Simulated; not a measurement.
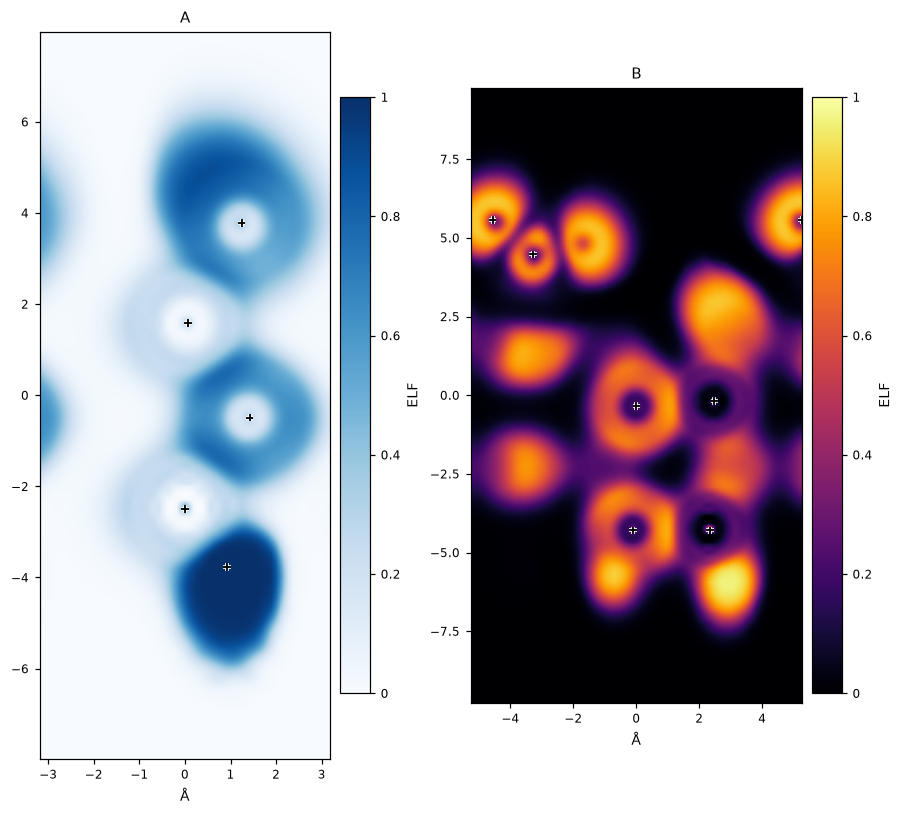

The ELF of 2 systems, each on a plane through atoms (crosses mark nuclei in the plane).

Theory: DFT PBE+D3(BJ), scalar-relativistic, plane waves, PAW.

System 1: Ga2As2H (slab), the (100) plane of the calculation cell, a cut from vacuum to vacuum. Relaxed with some atoms held in place (force components of up to 0.6 eV/Å remain on those).

System 2: Ga8As8H4RuO4 (slab), the (11̄0) plane of the calculation cell, a cut from vacuum to vacuum. Relaxed with some atoms held in place (force components of up to 0.6 eV/Å remain on those); computed without spin polarisation.

Match each panel to its system.

Answer. Panel A is system 1, Ga2As2H: the plane holds Ga, As and H. Ga–H (1.57 Å): the ELF climbs to about 1 towards the hydrogen. Panel B is system 2, Ga8As8H4RuO4: the plane holds Ga, As, Ru and O. Ru–O (1.69 Å): the ELF peaks at about 0.70 in the valence shell of O, 0.5 Å from its nucleus, and drops to about 0.35 between the two atoms.

Cost: of two timed runs behind this (PBE+D3(BJ) relaxation; inputs of 20 to 25 atoms), the shorter needed 71 s of wall time and the longer 16 min, on 4 to 8 threads of AMD EPYC 7R43 (Zen 3) or Arm Neoverse V1. The hosts were shared, so the times are rough. The program was a development build.
